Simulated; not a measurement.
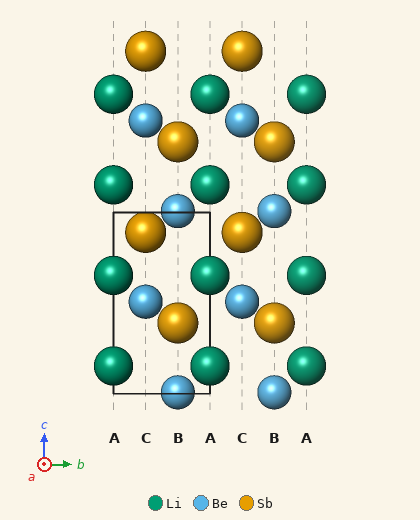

The picture looks along a close-packed row of the hexagonal mesh; c points upwards. The dashed lines mark the three columns A (0, 0), B (1/3, 2/3) and C (2/3, 1/3). The sequence starts with the first layer at or above the cell's origin.

System LiBeSb; source of the atomic positions: the end point of a relaxation with DFT PBE, scalar-relativistic, plane waves, PAW.

Q: Give the sequence of layers in one repeat, with element and column.

A: Be(B) – Li(A) – Sb(B) – Be(C) – Li(A) – Sb(C) (six layers in 6.77 Å).

Q: How are the Sb layers alone stacked?

A: Sb layers alone: BC, the hexagonal close-packed type.

Q: Which positions between or in the Sb layers do the other atoms fill?

A: Be: two tetrahedral sites; Li: two octahedral sites (per hexagonal cell).

Heights of the layers:

```csv
layer,atoms (column),height (Å),to next (Å)
1,Be(B),0.05,0.98
2,Li(A),1.03,1.61
3,Sb(B),2.64,0.79
4,Be(C),3.43,0.98
5,Li(A),4.42,1.61
6,Sb(C),6.03,0.79
```

A run of the PBE cell relaxation behind this (6 atoms in its input) needed 26 s (wall time) on one thread of Intel Xeon 6975P-C (Granite Rapids). The host was shared, so the time is rough. The program was a development build.
